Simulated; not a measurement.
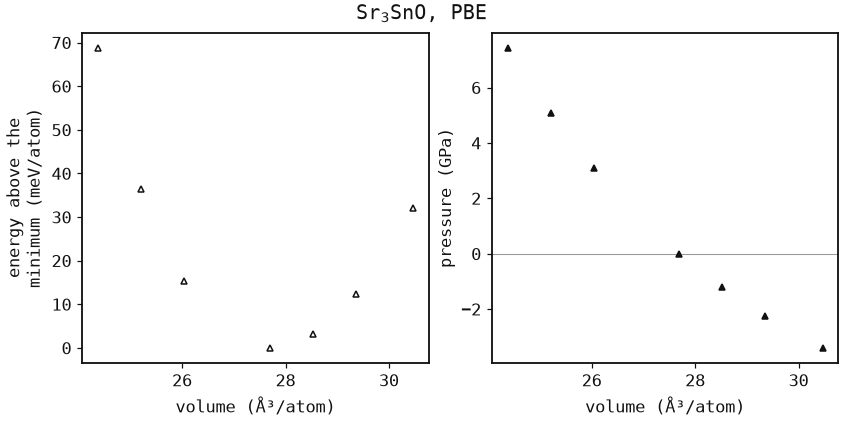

Plotted: energy above the minimum and pressure against volume for Sr₃SnO, space group Pm-3m (No. 221).

Cell as given: a = 5.174 Å, b = 5.174 Å, c = 5.174 Å, α = 90.00°, β = 90.00°, γ = 90.00°; 5 atoms.

How it was computed, with an electronic-structure code: third-order Birch-Murnaghan fit to density functional energies at scaled volumes of the given relaxed cell, shape and atoms relaxed at each volume (as far as symmetry leaves them free); energies count from the fitted minimum; plane waves with PAW datasets, Γ-centred k mesh. Level: PBE, no spin polarisation.

- wave cutoff: 420 eV
- k mesh: 8×8×8
- occupations: Gaussian
- smearing width: 0.1 eV

The point at volume 26.866 Å³/atom is left out of the plot. What does the calculation give there?

```json
{"volume (Å³/atom)": "26.866", "energy above the minimum (meV/atom)": "3.6", "pressure (GPa)": "1.43"}
```

Limits of the calculation: the gap is small or closes, and spin-orbit coupling could change it.

Wall times with 5 atoms in the input, where recorded: PBE single point (7 runs), 2.4 to 3.6 s each; PBE cell relaxation, 11 s. They ran on 2 threads of Intel Xeon Platinum 8581C (Emerald Rapids). This isn't a like-for-like benchmark. The hosts were shared, and the program was a development build.
